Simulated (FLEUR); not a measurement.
# A series of single points on ZrSe2

System: ZrSe2 (P-3m1, 3 atoms in the cell).
Method: Kohn-Sham DFT of a periodic cell, PBE, all-electron, no spin polarisation (FLEUR MaX-R8.1 (later development tree)).

The 7 runs differ only in the geometry, by an even scaling of the cell at fixed fractional positions. The structure derives from an entry of the Crystallography Open Database.

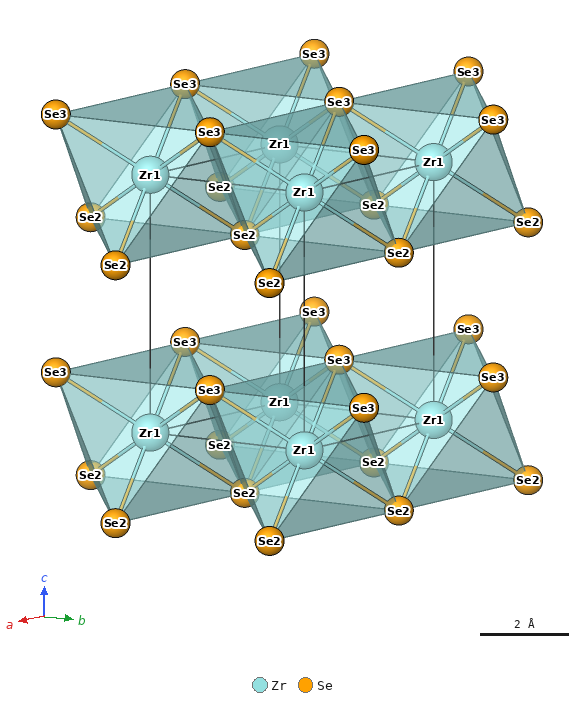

Figure 1. The structure of run 4 (polyhedral view of the cell of the calculation, seen at an oblique angle; polyhedra are completed across the faces of the cell; atoms are numbered from 1 in the order of the input).

## Input of run 4
```
<?xml version="1.0" encoding="UTF-8" standalone="no"?>
<fleurInput fleurInputVersion="0.39">
   <comment>
      ZrSe2                                                                                               
   </comment>
   <calculationSetup>
      <cutoffs Kmax="3.97" Gmax="12.3" GmaxXC="12.3" numbands="0"/>
      <scfLoop itmax="60" minDistance="0.00001" maxIterBroyd="15" imix="Anderson" alpha="0.05" precondParam="0.0" spinf="2.0" sdNocoIR="T"/>
      <coreElectrons ctail="T" frcor="F" kcrel="0" coretail_lmax="0"/>
      <xcFunctional name="pbe" relativisticCorrections="F"/>
      <magnetism jspins="1"/>
      <soc l_soc="F" theta="0.0" phi="0.0" spav="F"/>
      <expertModes spex="0" secvar="F"/>
      <geometryOptimization l_f="T" forcealpha="1.0" forcemix="BFGS" epsdisp="0.0005" epsforce="0.0002"/>
      <ldaU l_linMix="F" mixParam="0.05" spinf="1.0"/>
   </calculationSetup>
   <cell>
      <bzIntegration valenceElectrons="44.0" mode="hist" fermiSmearingEnergy="0.00183747">
         <kPointListSelection listName="default-1"/>
         <!-- k-points included here -->
         <xi:include xmlns:xi="http://www.w3.org/2001/XInclude" href="kpts.xml"> </xi:include>
      </bzIntegration>
      <!-- symmetry operations included here -->
      <xi:include xmlns:xi="http://www.w3.org/2001/XInclude" href="sym.xml"> </xi:include>
      <bulkLattice scale="1.0">
         <bravaisMatrix>
            <row-1>    7.1771798212307996     0.0000000000000000     0.0000000000000000</row-1>
            <row-2>   -3.5885899106153998     6.2156200527653880     0.0000000000000000</row-2>
            <row-3>    0.0000000000000000     0.0000000000000000    11.7011841635231999</row-3>
         </bravaisMatrix>
      </bulkLattice>
   </cell>
   <atomSpecies>
      <species name="Zirconium (Zr)" element="Zr" atomicNumber="40">
         <mtSphere radius="2.46" gridPoints="839" logIncrement="0.015"/>
         <atomicCutoffs lmax="10" lnonsphr="8"/>
         <electronConfig flipSpins="F">
            <coreConfig>(1s1/2) (2s1/2) (2p1/2) (2p3/2) (3s1/2) (3p1/2) (3p3/2) (3d3/2) (3d5/2)</coreConfig>
            <valenceConfig>(4s1/2) (4p1/2) (4p3/2) (5s1/2) (4d3/2) (4d5/2)</valenceConfig>
            <stateOccupation state="(4d3/2)" spinUp="0.400000" spinDown="0.400000"/>
            <stateOccupation state="(4d5/2)" spinUp="0.600000" spinDown="0.600000"/>
         </electronConfig>
         <energyParameters s="5" p="5" d="4" f="4"/>
         <lo type="SCLO" l="0" n="4" eDeriv="0"/>
         <lo type="SCLO" l="1" n="4" eDeriv="0"/>
         <lo type="SCLO" l="1" n="4" eDeriv="1"/>
         <lo type="SCLO" l="2" n="4" eDeriv="2"/>
         <lo type="SCLO" l="3" n="4" eDeriv="2"/>
      </species>
      <species name="Selenium (Se)" element="Se" atomicNumber="34">
         <mtSphere radius="2.09" gridPoints="715" logIncrement="0.017"/>
         <atomicCutoffs lmax="9" lnonsphr="7"/>
         <electronConfig flipSpins="F">
            <coreConfig>(1s1/2) (2s1/2) (2p1/2) (2p3/2) (3s1/2) (3p1/2) (3p3/2)</coreConfig>
            <valenceConfig>(3d3/2) (3d5/2) (4s1/2) (4p1/2) (4p3/2)</valenceConfig>
            <stateOccupation state="(4p1/2)" spinUp="0.666667" spinDown="0.666667"/>
            <stateOccupation state="(4p3/2)" spinUp="1.333333" spinDown="1.333333"/>
         </electronConfig>
         <energyParameters s="4" p="4" d="4" f="4"/>
         <lo type="SCLO" l="2" n="3" eDeriv="0"/>
         <lo type="SCLO" l="0" n="4" eDeriv="2"/>
         <lo type="SCLO" l="1" n="4" eDeriv="2"/>
         <lo type="SCLO" l="3" n="4" eDeriv="2"/>
      </species>
   </atomSpecies>
   <atomGroups>
      <atomGroup species="Zirconium (Zr)">
         <relPos label="                   1">.0000000000 .0000000000 .0000000000</relPos>
         <force calculate="T" relaxXYZ="TTT"/>
      </atomGroup>
      <atomGroup species="Selenium (Se)">
         <relPos label="                   2">-1.000/3.000 1.000/3.000 -1.000/4.000</relPos>
         <relPos label="                   3">1.000/3.000 -1.000/3.000 1.000/4.000</relPos>
         <force calculate="T" relaxXYZ="TTT"/>
      </atomGroup>
   </atomGroups>
   <output dos="F" band="F" slice="F">
      <checks vchk="F" cdinf="F"/>
      <bandDOS minEnergy="-.5*Htr" maxEnergy="0.5*Htr" sigma="0.015" storeEVData="T"/>
      <vacuumDOS vacdos="F" integ="F" star="F" nstars="0" locx1="0.0" locy1="0.0" locx2="0.0" locy2="0.0" nstm="0" tworkf="0.0"/>
      <unfoldingBand unfoldBand="F" supercellX="1" supercellY="1" supercellZ="1"/>
      <plotting iplot="0" polar="F">
         <plot TwoD="T" vec1="  1.0  0.0  0.0" vec2="  0.0  1.0  0.0" vec3="  0.0  0.0  1.0" zero="  0.0  0.0  0.0" file="plot"/>
      </plotting>
      <chargeDensitySlicing numkpt="0" minEigenval="0.0" maxEigenval="0.0" nnne="0" pallst="F"/>
      <specialOutput eonly="F"/>
      <moessbauerParams electricFieldGradient="T" isomerShift="T" coreHyperfine="T" valenceHyperfine="T"/>
      <magneticCircularDichroism mcd="F" energyLo="-10.0" energyUp="0.0"/>
   </output>
  <!-- We include the file relax.xml here to enable relaxations (see documentation) -->
  <xi:include xmlns:xi="http://www.w3.org/2001/XInclude" href="relax.xml"> <xi:fallback/> </xi:include>
</fleurInput>
```

Command:
```bash
inpgen -f crystal.txt -profile fastHighL; fleur_MPI
```

Run 2 has the same physical settings and fractional positions; its lattice vectors (Å) are:
```
   3.746669    0.000000    0.000000
  -1.873335    3.244711    0.000000
   0.000000    0.000000    6.108314
```

## Results, with one run withheld

```tsv
run	volume per atom (Å³)	free energy per atom, from the lowest run given (meV)	gap on the mesh (eV)
1	24.237	48.47	0.34
2	24.753	?	?
3	25.268	12.53	0.39
4	25.784	3.57	0.41
5	26.300	0.00	0.43
6	26.815	1.17	0.45
7	27.331	7.14	0.47
```

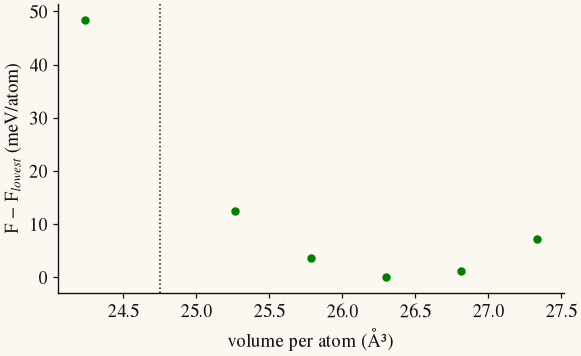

Figure 2. Free energy per atom of the runs given; the dotted line marks run 2.

What should run 2 give?

A cubic polynomial in V^(−2/3) (the Birch–Murnaghan form), fitted to the 6 runs given, misses them by at most 0.08 meV per atom. With x = V^(−2/3) − 0.11417 Å⁻², it reads F = 2.0829 + 3178.4 x + 1.108e+06 x² − 4.1001e+06 x³ (meV per atom). At run 2 it gives 27.34 meV per atom, and the run itself gives 27.20. The fit has its minimum at 26.415 Å³ per atom, where V d²F/dV² gives 77.1 GPa. Cell shape and fractional positions are held, so this is the stiffness under even scaling; the relaxed bulk modulus wasn't computed and can be far lower in a crystal of layers, chains or molecules like this one. The gap on the mesh goes, without turning, from 0.34 eV in run 1 to 0.47 eV in run 7; run 2 has 0.36 eV. These are gaps of this functional on this mesh, which can miss the band edges; they aren't the measured gap.

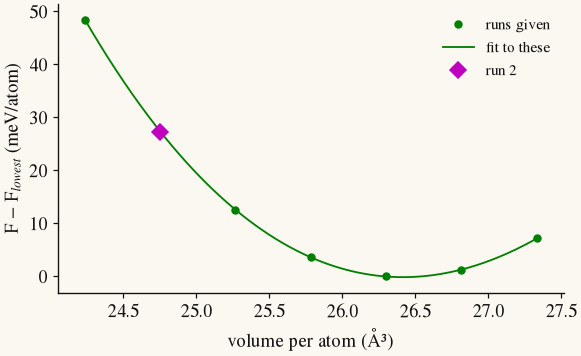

Figure 3. The fit and the withheld run.

## Output (run 2)
```
Welcome to FLEUR        (www.flapw.de)
      MaX-Release 8.1          (www.max-centre.eu)

 ========== k-point set info ==========
 Selected k-point list: default-1
 k-point list type: mesh
 8 x 8 x 5
 Number of k points: 40

 ------------Calculation Setup---------------------------
 Number of MPI-tasks      :            1
 Number of PE/node        :            1
 Number of OMP-threads    :            1
 Most efficient MPI parallelization for:
           1           2           4           5           8          10          20          40
 Additional eigenvalue parallelization possible
 Number of basis functions:          654
 Approximate size of matrices (H+S) per k-point:         0.006 GB
 --------------------------------------------------------

 Iteration:     1   Distance:       6.80534435 me/bohr^3

 Iteration:     2   Distance:       6.20347657 me/bohr^3

 Iteration:     3   Distance:       2.87509378 me/bohr^3

 Iteration:     4   Distance:       2.09717138 me/bohr^3

 Iteration:     5   Distance:       1.16092289 me/bohr^3

 Iteration:     6   Distance:       0.77976040 me/bohr^3

 Iteration:     7   Distance:       0.53878675 me/bohr^3

 Iteration:     8   Distance:       0.09393114 me/bohr^3

 Iteration:     9   Distance:       0.05745722 me/bohr^3

 Iteration:    10   Distance:       0.02033598 me/bohr^3

 Iteration:    11   Distance:       0.00764858 me/bohr^3

 Iteration:    12   Distance:       0.00343057 me/bohr^3

 Iteration:    13   Distance:       0.00087605 me/bohr^3

 Iteration:    14   Distance:       0.00041009 me/bohr^3

 Iteration:    15   Distance:       0.00005601 me/bohr^3

 Iteration:    16   Distance:       0.00005260 me/bohr^3

 Iteration:    17   Distance:       0.00002605 me/bohr^3

 Iteration:    18   Distance:       0.00000593 me/bohr^3

 ********************************************************************
 Run finished successfully
 Stop message:
   all done
 ********************************************************************
```

Wall time of the runs with 3 atoms in the input: PBE equation of state (6 runs), 94 s to 2 min each; PBE single point, 2.7 min. They ran on one thread of Arm Neoverse V1. Each time covers all that its run computed. The hosts were shared with other jobs.
